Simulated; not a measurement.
## Si (charge −2): geometry relaxation (part 1 of 2)

Si (defect cell, 31 atoms in the cell, total charge −2), computed with DFT PBE, scalar-relativistic, plane waves, PAW, no spin polarisation.

The structure derives from a Materials Project entry. It belongs to a series of runs on one base structure; here: Si on a Si site beside a Si vacancy, charge -2, atoms relaxed.

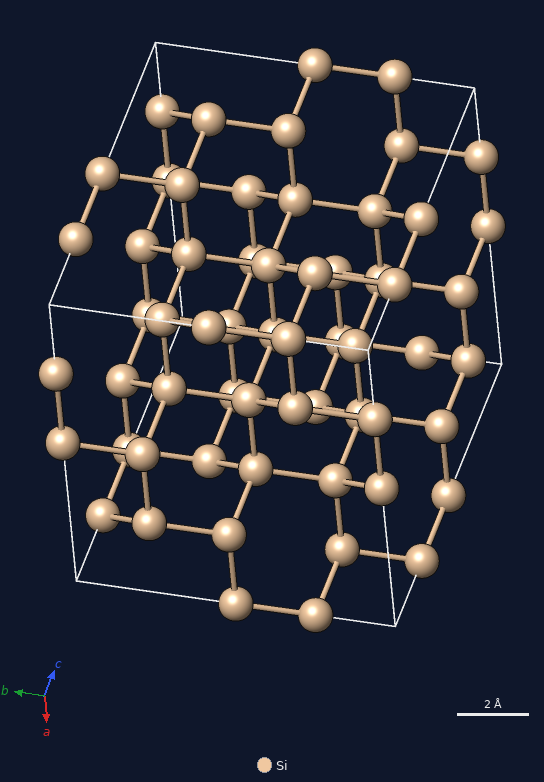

*The input geometry (ball-and-stick view of the cell of the calculation, seen at an oblique angle).*

Key numbers:

- outcome: converged
- electrons treated: 126
- free energy: −19694.2452 eV
- Fermi energy: 5.969 eV
- gap on the k-point mesh: none (metallic)
- final volume: 654.70 Å³
- largest force (length of the vector) at the end: 0.002 eV/Å
- hardware: 4 threads of Arm Neoverse N1, 24 GiB of memory available, shared host
- wall time: 45 s (CPU time 2.9 min)
- peak memory: 0.93 GiB

Input:
```yaml
crystal:
  lattice:
    - [5.4700937585, 5.4700937585, -5.4700937585]
    - [-5.4700937585, -5.4700937585, -5.4700937585]
    - [-5.4700937585, 5.4700937585, 5.4700937585]
  atoms:
    - { symbol: Si, position: [0.25, 0.0, 0.0] }
    - { symbol: Si, position: [0.5, 0.75, 0.0] }
    - { symbol: Si, position: [0.75, 0.5, 0.0] }
    - { symbol: Si, position: [0.75, 0.0, 0.5] }
    - { symbol: Si, position: [0.0, 0.0, 0.25] }
    - { symbol: Si, position: [0.25, 0.75, 0.25] }
    - { symbol: Si, position: [0.5, 0.5, 0.25] }
    - { symbol: Si, position: [0.75, 0.25, 0.25] }
    - { symbol: Si, position: [0.0, 0.25, 0.0] }
    - { symbol: Si, position: [0.5, 0.0, 0.75] }
    - { symbol: Si, position: [0.75, 0.75, 0.75] }
    - { symbol: Si, position: [0.0, 0.75, 0.5] }
    - { symbol: Si, position: [0.25, 0.5, 0.5] }
    - { symbol: Si, position: [0.5, 0.25, 0.5] }
    - { symbol: Si, position: [0.0, 0.5, 0.75] }
    - { symbol: Si, position: [0.25, 0.25, 0.75] }
    - { symbol: Si, position: [0.25, 0.25, 0.0] }
    - { symbol: Si, position: [0.5, 0.0, 0.0] }
    - { symbol: Si, position: [0.75, 0.75, 0.0] }
    - { symbol: Si, position: [0.75, 0.25, 0.5] }
    - { symbol: Si, position: [0.0, 0.25, 0.25] }
    - { symbol: Si, position: [0.5, 0.75, 0.25] }
    - { symbol: Si, position: [0.75, 0.5, 0.25] }
    - { symbol: Si, position: [0.0, 0.5, 0.0] }
    - { symbol: Si, position: [0.5, 0.25, 0.75] }
    - { symbol: Si, position: [0.75, 0.0, 0.75] }
    - { symbol: Si, position: [0.0, 0.0, 0.5] }
    - { symbol: Si, position: [0.25, 0.75, 0.5] }
    - { symbol: Si, position: [0.5, 0.5, 0.5] }
    - { symbol: Si, position: [0.0, 0.75, 0.75] }
    - { symbol: Si, position: [0.25, 0.5, 0.75] }
total_charge: -2
basis:
  ecutwfc: 420
  xc_grid: 2
kpoints:
  mp_grid: { grid: [2, 2, 2], shift: [0.5, 0.5, 0.5] }
hamiltonian:
  xc: pbe
scf:
  occupations: { method: gaussian, width: 0.02 }
output:
  forces: true
  stress: false
  eigenvalues: true
  write_density: true
  write_potential: true
  elf: true
  volumetric_format: npy
relax:
  adjacent_minimum: "off"
  f_tol: 0.02
  max_steps: 60
```

Run as:
```bash
dft run input.yaml --threads 4 --pin off --max-ram 10240MiB --backend cpu --events-out ev --progress --plain --runs-dir out
```

Output:
```
Engine: dft, aarch64-unknown-linux-gnu
Pseudopotentials: kind: paw
Pseudopotential: Si, paw, valence charge 4, recommended cutoff 420 eV (normal), Si.paw
Functional definition: PBE
  parameter kappa = 0.804
  parameter beta = 0.06672455060314922
  exchange = pbe_x(kappa = kappa, mu = beta*pi^2/3)
  correlation = pbe_c(beta = beta)
Crystal: 31 atoms, lattice volume = 654.703 Å³
Basis set: ecut = 420 eV, 12839 PW (Γ), exchange–correlation on 128×128×128 points (8 copies of the dense FFT grid, shifted against one another)
Bands: 94, of which v1, the nominal top of the filled ones, is band 63 counted from 1 (62 counted from 0)
Symmetry: 24 space group operations
Space group: I-43m (ITA 217), of the structure as read, at distance tolerance 8.7e-5 Å
k-points: 2 of 8 (time reversal used)
Non-local potential: Si, projectors of the file, l = 0: 2, l = 1: 2, l = 2: 2
PAW form: soft (Blöchl's): semilocal exchange-correlation on the pseudo side does not see the compensation charge
PAW one-centre angular grid: Si, 110 points (default); XC on 64 Gauss nodes
Initial density: superposition of atomic densities (neutral atoms scaled as one to the charged cell's electrons: chi_scale 0, normalization atom), corrected by the library's trained network
Initial wavefunctions: pseudopotential atomic-orbital guess
Functional: x = pbe(κ = 0.804, μ = 0.2195149727645171), c = pbe(β = 0.06672455060314922)
SCF iter   1: F=—  HF=-19694.083601 eV  |F-HF|=—  |Δ(HF+E_count)|=         —  Δρ=6.32e-3  dr2=1.11e0  ethr=1.77e-3  ⟨swp⟩=6.5  Hψ=925  notcnv=0  defer=20
preconditioner: auto → Resta (q_TF=auto, 2.073 Å⁻¹)  ε∞=5.5  [insulator: Δε(μ)=0.138 eV  Ē_g=7.664 eV  σ=0.020 eV  W_gap=0.83  n_scr=86 (ndim 8)  ℏωp=16.3 eV  f_vac=0.000  D(μ)=53.00/eV (n_scr^D=626)  ε∞_Penn≈5.5]
SCF iter   2: F=—  HF=-19693.893426 eV  |F-HF|=—  |Δ(HF+E_count)|=   1.90e-1  Δρ=2.89e-3  dr2=1.88e-1  ethr=8.84e-4  ⟨swp⟩=2.5  Hψ=228  notcnv=0  defer=32
SCF iter   3: F=—  HF=-19693.851664 eV  |F-HF|=—  |Δ(HF+E_count)|=   4.18e-2  Δρ=6.33e-4  dr2=5.17e-3  ethr=1.49e-4  ⟨swp⟩=3.0  Hψ=237  notcnv=0  defer=45
SCF iter   4: F=—  HF=-19693.851288 eV  |F-HF|=—  |Δ(HF+E_count)|=   3.76e-4  Δρ=1.48e-4  dr2=1.78e-4  ethr=4.11e-6  ⟨swp⟩=2.0  Hψ=302  notcnv=0  defer=45
SCF iter   5: F=—  HF=-19693.851445 eV  |F-HF|=—  |Δ(HF+E_count)|=   1.57e-4  Δρ=3.04e-5  dr2=1.53e-5  ethr=1.41e-7  ⟨swp⟩=2.0  Hψ=260  notcnv=0  defer=45
SCF iter   6: F=-19693.851453 eV  HF=-19693.851453 eV  |F-HF|=3.51e-7  |Δ(HF+E_count)|=   8.06e-6  Δρ=5.27e-6  dr2=1.74e-7  ethr=7.94e-9  ⟨swp⟩=22.5  Hψ=1868  notcnv=0
SCF 1 converged in 6 iterations: F = -19693.851453 eV  dr2 = 1.74e-7
  greatest PAW one-centre occupation: 0.657 electrons in one spin orbital (limit 2), on the Si atom at site 13 (counted from 0), in its partial waves of l = 0
relax step   1: F+E_penalty+E_count = -19693.85145334 eV  Δ(F+E_penalty+E_count) = +0.000e0 eV  max|allowed force component| = 3.131e-1 eV/Å  Δτ_max = 0.0000 Å  (6 SCF iters, dr2 threshold 1.00e-5 eV, accepted)
Initial density: handed on by an earlier stage of this run
Initial wavefunctions: those handed on with the density
iter 1 solved again at ethr=8.67e-5 eV; its pass at ethr=3.10e-3 eV (dr2=1.09e-1 eV) is discarded
SCF iter   1: F=—  HF=-19694.218953 eV  |F-HF|=—  |Δ(HF+E_count)|=         —  Δρ=4.25e-3  dr2=1.09e-1  ethr=8.67e-5  ⟨swp⟩=2.0  Hψ=672  notcnv=0  defer=50
preconditioner: auto → Resta (q_TF=auto, 2.073 Å⁻¹)  ε∞=5.5  [insulator: Δε(μ)=0.171 eV  Ē_g=7.638 eV  σ=0.020 eV  W_gap=0.83  n_scr=86 (ndim 8)  ℏωp=16.3 eV  f_vac=0.000  D(μ)=53.00/eV (n_scr^D=626)  ε∞_Penn≈5.5]
SCF iter   2: F=—  HF=-19694.207106 eV  |F-HF|=—  |Δ(HF+E_count)|=   1.18e-2  Δρ=2.44e-3  dr2=3.35e-2  ethr=8.67e-5  ⟨swp⟩=1.5  Hψ=141  notcnv=0  defer=50
SCF iter   3: F=—  HF=-19694.204129 eV  |F-HF|=—  |Δ(HF+E_count)|=   2.98e-3  Δρ=2.05e-4  dr2=2.83e-4  ethr=2.66e-5  ⟨swp⟩=2.5  Hψ=254  notcnv=0  defer=50
SCF iter   4: F=—  HF=-19694.204080 eV  |F-HF|=—  |Δ(HF+E_count)|=   4.97e-5  Δρ=3.53e-5  dr2=1.43e-5  ethr=2.25e-7  ⟨swp⟩=2.0  Hψ=258  notcnv=0  defer=50
iter 5 did not close the SCF: its close was put off for the readings that it lacked (scf_convergence_deferred on its scf_iter line)
SCF iter   5: F=-19694.204086 eV  HF=-19694.204086 eV  |F-HF|=3.40e-8  |Δ(HF+E_count)|=   6.73e-6  Δρ=9.68e-6  dr2=1.62e-6  ethr=1.13e-8  ⟨swp⟩=2.0  Hψ=225  notcnv=0  defer=50
SCF iter   6: F=-19694.204087 eV  HF=-19694.204087 eV  |F-HF|=6.28e-8  |Δ(HF+E_count)|=   7.14e-7  Δρ=2.72e-6  dr2=6.78e-8  ethr=1.29e-9  ⟨swp⟩=17.0  Hψ=1736  notcnv=0
SCF 2 converged in 6 iterations: F = -19694.204087 eV  dr2 = 6.78e-8
  greatest PAW one-centre occupation: 0.662 electrons in one spin orbital (limit 2), on the Si atom at site 4 (counted from 0), in its partial waves of l = 0
relax step   2: F+E_penalty+E_count = -19694.20408711 eV  Δ(F+E_penalty+E_count) = -3.526e-1 eV  max|allowed force component| = 1.241e-1 eV/Å  Δτ_max = 0.1830 Å  (6 SCF iters, dr2 threshold 6.13e-6 eV, accepted)
SCF iter   1: F=—  HF=-19694.244653 eV  |F-HF|=—  |Δ(HF+E_count)|=         —  Δρ=1.96e-3  dr2=2.46e-2  ethr=1.68e-4  ⟨swp⟩=4.0  Hψ=398  notcnv=0  defer=51
preconditioner: auto → Resta (q_TF=auto, 2.073 Å⁻¹)  ε∞=5.6  [insulator: Δε(μ)=0.188 eV  Ē_g=7.627 eV  σ=0.020 eV  W_gap=0.83  n_scr=86 (ndim 8)  ℏωp=16.3 eV  f_vac=0.000  D(μ)=53.00/eV (n_scr^D=626)  ε∞_Penn≈5.6]
SCF iter   2: F=—  HF=-19694.241589 eV  |F-HF|=—  |Δ(HF+E_count)|=   3.06e-3  Δρ=1.12e-3  dr2=7.41e-3  ethr=1.95e-5  ⟨swp⟩=1.0  Hψ=218  notcnv=0  defer=51
SCF iter   3: F=—  HF=-19694.240656 eV  |F-HF|=—  |Δ(HF+E_count)|=   9.33e-4  Δρ=9.41e-5  dr2=6.71e-5  ethr=5.88e-6  ⟨swp⟩=2.5  Hψ=238  notcnv=0  defer=51
SCF iter   4: F=—  HF=-19694.240568 eV  |F-HF|=—  |Δ(HF+E_count)|=   8.77e-5  Δρ=1.54e-5  dr2=2.43e-6  ethr=5.32e-8  ⟨swp⟩=2.0  Hψ=257  notcnv=0  defer=51
iter 5 did not close the SCF: its close was put off for the readings that it lacked (scf_convergence_deferred on its scf_iter line)
SCF iter   5: F=-19694.240570 eV  HF=-19694.240570 eV  |F-HF|=1.79e-7  |Δ(HF+E_count)|=   1.61e-6  Δρ=4.55e-6  dr2=2.03e-7  ethr=1.93e-9  ⟨swp⟩=2.0  Hψ=262  notcnv=0  defer=51
SCF iter   6: F=-19694.240570 eV  HF=-19694.240570 eV  |F-HF|=2.56e-9  |Δ(HF+E_count)|=   2.15e-7  Δρ=7.28e-7  dr2=7.42e-9  ethr=1.61e-10  ⟨swp⟩=17.0  Hψ=1601  notcnv=0
SCF 3 converged in 6 iterations: F = -19694.240570 eV  dr2 = 7.42e-9
  greatest PAW one-centre occupation: 0.663 electrons in one spin orbital (limit 2), on the Si atom at site 4 (counted from 0), in its partial waves of l = 0
relax step   3: F+E_penalty+E_count = -19694.24056992 eV  Δ(F+E_penalty+E_count) = -3.648e-2 eV  max|allowed force component| = 6.815e-2 eV/Å  Δτ_max = 0.0790 Å  (6 SCF iters, dr2 threshold 9.63e-7 eV, accepted)
SCF iter   1: F=—  HF=-19694.245720 eV  |F-HF|=—  |Δ(HF+E_count)|=         —  Δρ=8.18e-4  dr2=5.41e-3  ethr=1.95e-5  ⟨swp⟩=3.0  Hψ=386  notcnv=0  defer=51
preconditioner: auto → Resta (q_TF=auto, 2.073 Å⁻¹)  ε∞=5.6  [insulator: Δε(μ)=0.189 eV  Ē_g=7.622 eV  σ=0.020 eV  W_gap=0.83  n_scr=86 (ndim 8)  ℏωp=16.3 eV  f_vac=0.000  D(μ)=53.00/eV (n_scr^D=626)  ε∞_Penn≈5.6]
SCF iter   2: F=—  HF=-19694.244864 eV  |F-HF|=—  |Δ(HF+E_count)|=   8.56e-4  Δρ=4.38e-4  dr2=1.32e-3  ethr=4.29e-6  ⟨swp⟩=1.0  Hψ=218  notcnv=0  defer=51
SCF iter   3: F=—  HF=-19694.244676 eV  |F-HF|=—  |Δ(HF+E_count)|=   1.88e-4  Δρ=4.40e-5  dr2=1.09e-5  ethr=1.05e-6  ⟨swp⟩=2.0  Hψ=228  notcnv=0  defer=51
SCF iter   4: F=—  HF=-19694.244576 eV  |F-HF|=—  |Δ(HF+E_count)|=   9.98e-5  Δρ=6.36e-6  dr2=4.29e-7  ethr=8.64e-9  ⟨swp⟩=2.0  Hψ=260  notcnv=0  defer=51
iter 5 did not close the SCF: its close was put off for the readings that it lacked (scf_convergence_deferred on its scf_iter line)
SCF iter   5: F=-19694.244576 eV  HF=-19694.244576 eV  |F-HF|=3.12e-8  |Δ(HF+E_count)|=   1.72e-7  Δρ=1.89e-6  dr2=3.23e-8  ethr=3.40e-10  ⟨swp⟩=2.0  Hψ=232  notcnv=0  defer=51
SCF iter   6: F=-19694.244576 eV  HF=-19694.244576 eV  |F-HF|=1.15e-9  |Δ(HF+E_count)|=   3.61e-8  Δρ=4.01e-7  dr2=2.07e-9  ethr=2.56e-11  ⟨swp⟩=14.5  Hψ=1447  notcnv=0
SCF 4 converged in 6 iterations: F = -19694.244576 eV  dr2 = 2.07e-9
  greatest PAW one-centre occupation: 0.663 electrons in one spin orbital (limit 2), on the Si atom at site 13 (counted from 0), in its partial waves of l = 0
relax step   4: F+E_penalty+E_count = -19694.24457606 eV  Δ(F+E_penalty+E_count) = -4.006e-3 eV  max|allowed force component| = 2.700e-2 eV/Å  Δτ_max = 0.0134 Å  (6 SCF iters, dr2 threshold 7.30e-7 eV, accepted)
SCF iter   1: F=—  HF=-19694.245332 eV  |F-HF|=—  |Δ(HF+E_count)|=         —  Δρ=1.87e-4  dr2=2.97e-4  ethr=1.88e-6  ⟨swp⟩=3.0  Hψ=370  notcnv=0  defer=51
preconditioner: auto → Resta (q_TF=auto, 2.073 Å⁻¹)  ε∞=5.6  [insulator: Δε(μ)=0.190 eV  Ē_g=7.621 eV  σ=0.020 eV  W_gap=0.83  n_scr=86 (ndim 8)  ℏωp=16.3 eV  f_vac=0.000  D(μ)=53.00/eV (n_scr^D=626)  ε∞_Penn≈5.6]
SCF iter   2: F=—  HF=-19694.245293 eV  |F-HF|=—  |Δ(HF+E_count)|=   3.95e-5  Δρ=9.84e-5  dr2=6.77e-5  ethr=2.35e-7  ⟨swp⟩=1.0  Hψ=218  notcnv=0  defer=51
SCF iter   3: F=—  HF=-19694.245157 eV  |F-HF|=—  |Δ(HF+E_count)|=   1.35e-4  Δρ=1.16e-5  dr2=7.03e-7  ethr=5.37e-8  ⟨swp⟩=2.0  Hψ=237  notcnv=0  defer=51
iter 4 did not close the SCF: its close was put off for the readings that it lacked (scf_convergence_deferred on its scf_iter line)
SCF iter   4: F=-19694.245158 eV  HF=-19694.245158 eV  |F-HF|=2.32e-9  |Δ(HF+E_count)|=   2.25e-7  Δρ=1.71e-6  dr2=3.36e-8  ethr=5.58e-10  ⟨swp⟩=2.0  Hψ=257  notcnv=0  defer=51
iter 5 did not close the SCF: its close was put off for the readings that it lacked (scf_convergence_deferred on its scf_iter line)
SCF iter   5: F=-19694.245158 eV  HF=-19694.245158 eV  |F-HF|=1.70e-9  |Δ(HF+E_count)|=   1.22e-8  Δρ=4.82e-7  dr2=1.93e-9  ethr=2.67e-11  ⟨swp⟩=2.0  Hψ=226  notcnv=0  defer=51
SCF iter   6: F=-19694.245158 eV  HF=-19694.245158 eV  |F-HF|=4.73e-11  |Δ(HF+E_count)|=   1.99e-9  Δρ=8.65e-8  dr2=8.51e-11  ethr=1.53e-12  ⟨swp⟩=12.0  Hψ=1199  notcnv=0
SCF 5 converged in 6 iterations: F = -19694.245158 eV  dr2 = 8.51e-11
relax step   5: F+E_penalty+E_count = -19694.24515764 eV  Δ(F+E_penalty+E_count) = -5.816e-4 eV  max|allowed force component| = 1.182e-3 eV/Å  Δτ_max = 0.0033 Å  (6 SCF iters, accepted)
```

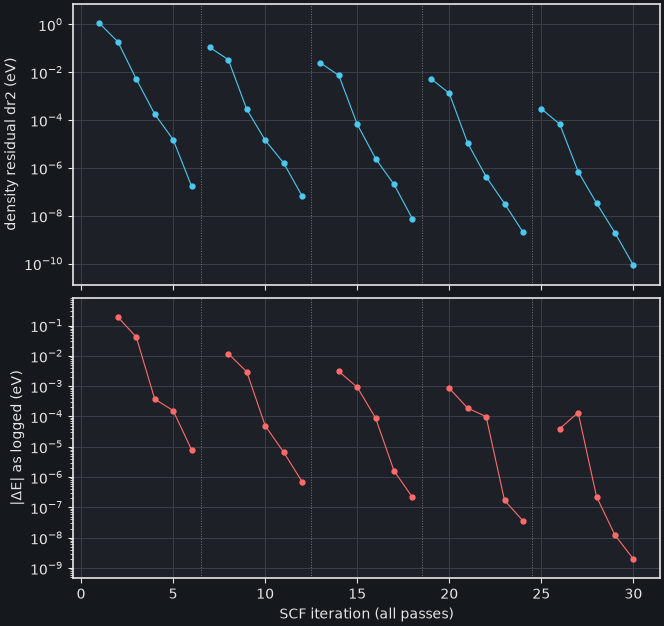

*Convergence of the self-consistent field: density residual dr2 and size of the energy change against the SCF iteration. The dotted lines part the SCF passes of the relaxation: geometry steps, rejected trials and re-solves on a re-selected basis.*

The 5 passes take 6 iterations each, 30 in all.

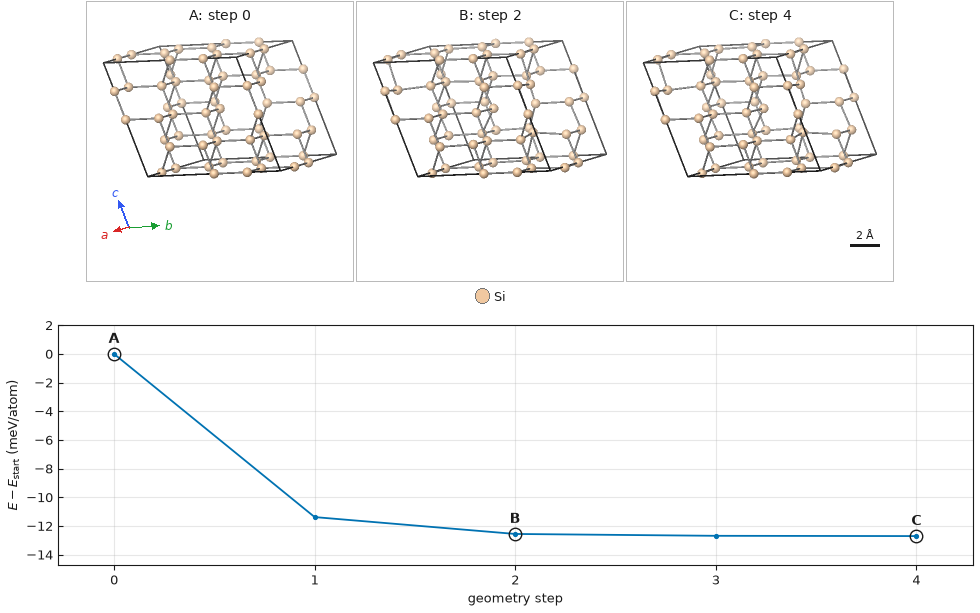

*Frames of the relaxation (ball-and-stick view of the cell of the calculation (origin shifted), seen at an oblique angle) above the curves, on which the letters mark them (the first geometry is step 0 here and step 1 in the log).*

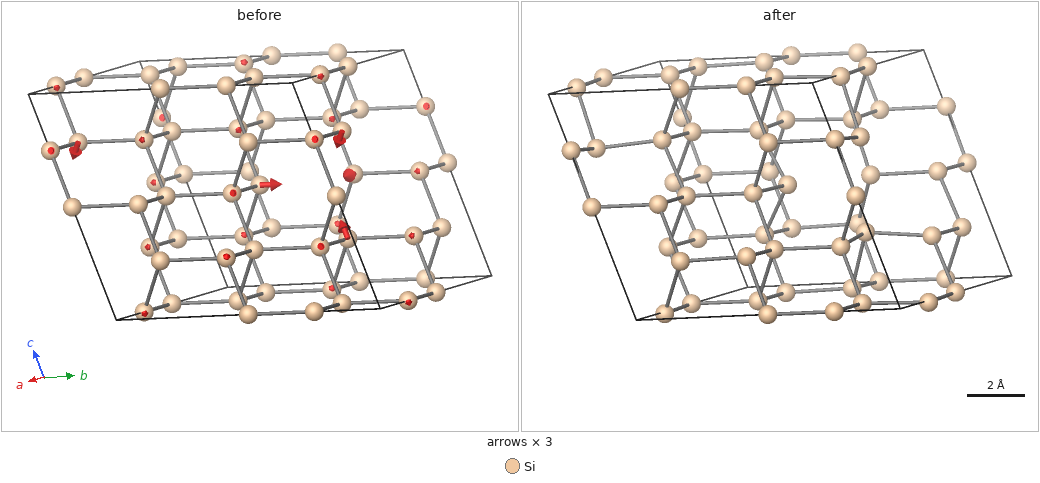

*Before (left) and after (right) the relaxation, at one scale (ball-and-stick view of the cell of the calculation (origin shifted), seen at an oblique angle). The red arrows give the displacements, magnified 3 times.*

Over 4 geometry steps the energy falls by 12.7 meV per atom. Largest force component: 0.31 eV/Å at the start, 0.0012 eV/Å at the end. The largest moves, 0.27 Å, are those of Si1, Si5, Si6 and Si14. The cell doesn't change. Distances before and after: Si14–Si20 2.369 → 2.401 Å, Si10–Si18 2.369 → 2.392 Å, Si10–Si25 2.369 → 2.385 Å. Among the angles that change: Si4–Si27–Si5 109.5° → 116.5°, Si17–Si1–Si18 109.5° → 103.0°, Si12–Si27–Si16 109.5° → 107.2°. (Atoms are counted from 1 in the order of the input.)

```
SCF converged after 6 iterations
Free energy (F): -19694.245158 eV
Harris-Foulkes:  -19694.245158 eV  (|F-HF|=4.73e-11)
Internal energy: -19694.234557 eV  (E = F + TS)
E sigma→0 (E₀):  -19694.239858 eV
Entropy (-TS):   -0.010600 eV (-0.342 meV/atom)
Fermi energy:    5.969343 eV
--- Per-component energies (eV) ---
  E_band       = 107.108879
  E_kinetic    = 1248.438473
  E_local      = -892.769716  (includes V_loc(G=0)·N_el)
  E_nonlocal   = 806.175387
  E_hartree    = 238.839236
  E_xc         = -1718.095311
  E_vxc        = -1457.923280  (∫ρ·V_xc dr)
  E_paw        = -15893.864296  (= ΣΔE_a)
  E_vpaw       = -74.490653  (= ΣTr[D̂ρ^β])
  E_aug_tail   = 0.000198  (compensation charges beyond the density's cutoff)
  E_ewald      = -3482.958529
  E_smearing   = -0.010600  (= −TS)
  E_closure    = -0.000000  (closes the sum)
  E_deformation_potential = -23.830285  (in the stress; not in F)
  Σ components = -19694.245158   (vs F -19694.245158, Δ=0.00e0)
--- Forces (eV/Å), atoms counted from 1 ---
  atom   1  Si    -0.00076775     0.00076775     0.00076775
  atom   2  Si     0.00105107    -0.00118213     0.00118213
  atom   3  Si    -0.00118213     0.00118213     0.00105107
  atom   4  Si    -0.00118213     0.00105107     0.00118213
  atom   5  Si     0.00076775     0.00076775    -0.00076775
  atom   6  Si    -0.00076775    -0.00076775    -0.00076775
  atom   7  Si     0.00118213     0.00118213    -0.00105107
  atom   8  Si    -0.00118213    -0.00118213    -0.00105107
  atom   9  Si     0.00118213    -0.00105107     0.00118213
  atom  10  Si     0.00118213     0.00105107    -0.00118213
  atom  11  Si    -0.00118213    -0.00105107    -0.00118213
  atom  12  Si     0.00118213    -0.00118213     0.00105107
  atom  13  Si    -0.00105107     0.00118213     0.00118213
  atom  14  Si     0.00076775    -0.00076775     0.00076775
  atom  15  Si     0.00105107     0.00118213    -0.00118213
  atom  16  Si    -0.00105107    -0.00118213    -0.00118213
  atom  17  Si    -0.00115850    -0.00041418    -0.00041418
  atom  18  Si     0.00041418     0.00115850    -0.00041418
  atom  19  Si     0.00115850    -0.00041418     0.00041418
  atom  20  Si     0.00115850     0.00041418    -0.00041418
  atom  21  Si    -0.00041418    -0.00041418    -0.00115850
  atom  22  Si     0.00041418     0.00041418    -0.00115850
  atom  23  Si    -0.00000000     0.00000000     0.00000000
  atom  24  Si     0.00041418    -0.00115850     0.00041418
  atom  25  Si    -0.00041418     0.00041418     0.00115850
  atom  26  Si     0.00000000    -0.00000000     0.00000000
  atom  27  Si    -0.00041418     0.00115850     0.00041418
  atom  28  Si    -0.00115850     0.00041418     0.00041418
  atom  29  Si    -0.00041418    -0.00115850    -0.00041418
  atom  30  Si     0.00041418    -0.00041418     0.00115850
  atom  31  Si     0.00000000    -0.00000000    -0.00000000
  max |Σ_I F_I| component: 3.47e-18 eV/Å
--- Band table (eV) ---
```
